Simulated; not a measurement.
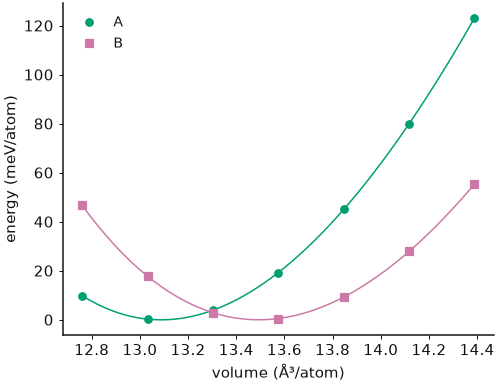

The figure compares two calculations of the energy against volume, each curve from its own zero. The first is for Ru, space group P6_3/mmc (No. 194).

The cell holds 2 atoms.

How it was computed, with an electronic-structure code: plane-wave DFT, no spin polarisation; energies at scaled volumes of the given cell, shape and fractions fixed, counted from the fit's minimum, third-order Birch-Murnaghan fit. Level: r2SCAN.

- k mesh: 11×11×6
- occupations: Fermi–Dirac
- smearing width: 0.05 eV
- potentials: built-in PAW
- wave cutoff: 500 eV
- density cutoff: 2000 eV

In the second, the level changes from r2SCAN to LDA. The second calculation uses wave cutoff 420.0 eV.

> Which of A and B is the second calculation, and what did the change do?

A. The equilibrium volume falls from 13.49 to 13.09 Å³/atom (−3.0 %) and the bulk modulus rises from 338 to 366 GPa (+8.3 %).

For both, limits of the calculation: the atomic fractions, and in a volume scan the shape, are frozen while scaling, which makes layered, chain and framework solids too stiff.

V0 and the bulk modulus come from third-order Birch–Murnaghan fits.

Timing: 16 timed runs behind this (inputs of 2 atoms) needed 0.81 to 13 s of wall time each (median 1.6 s), on 2 threads of Intel Xeon Platinum 8375C (Ice Lake). Of these: LDA single point (7 runs), 0.81 to 1.2 s each; r2SCAN equation of state, 13 s. Each time covers all that its run computed. The hosts were shared with other jobs. The program was a development build.
